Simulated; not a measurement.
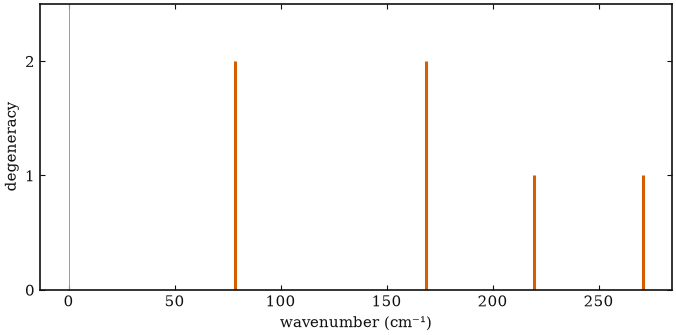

Plotted: zone-centre optical phonon frequencies (the three acoustic modes are left out) for Ga₂Cu, space group P4/mmm (No. 123).

Starting cell:
```
Ga Cu
1.0
     2.72445    0.00000    0.00000
     0.00000    2.72445    0.00000
     0.00000    0.00000    5.66035
Ga Cu
2 1
Direct
  0.50000 0.50000 0.28628
  0.50000 0.50000 0.71372
  0.00000 0.00000 0.00000
```

Computed with an electronic-structure code: harmonic phonon frequencies at the zone centre with atoms at rest in the given cell, without the long-range term of polar modes, the three translations left out, imaginary frequencies are negative; plane waves with PAW datasets, Γ-centred k mesh. Level: PBEsol, no spin polarisation.

wave cutoff 420 eV; k mesh 16×16×8; occupations Fermi–Dirac; smearing width 0.15 eV; pressure 8 GPa; phonon method linear response.

This calculation gives: highest mode 271.1 cm⁻¹ and lowest optical mode 78.6 cm⁻¹.

Now the cell is compressed by 9.8 % in volume, to 12.64 Å³/atom, with shape and atoms relaxed (pressure 25 GPa against 8). How do these quantities change?

The highest mode rises from 271.1 to 319.9 cm⁻¹ (+18 %) and the lowest optical mode rises from 78.6 to 87.9 cm⁻¹ (+12 %). The shift of the highest mode amounts to a Grüneisen parameter of 1.61.

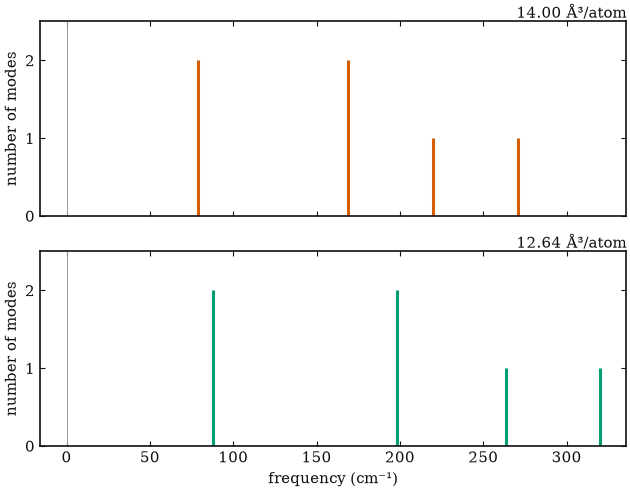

The two results together.

For both, limits of the calculation: metal sensitive to the k mesh.

Time and hardware: of two timed runs behind this (PBEsol phonon), the shorter took 2.9 min of wall time and the longer 3.2 min, on one thread of Arm Neoverse V2. Launch command: `dft run input.yaml --threads 1 --pin off --max-ram 3072MiB --backend cpu --events-out ev --progress --plain --runs-dir out`. The hosts were shared, so the times are rough. The program was a development build.
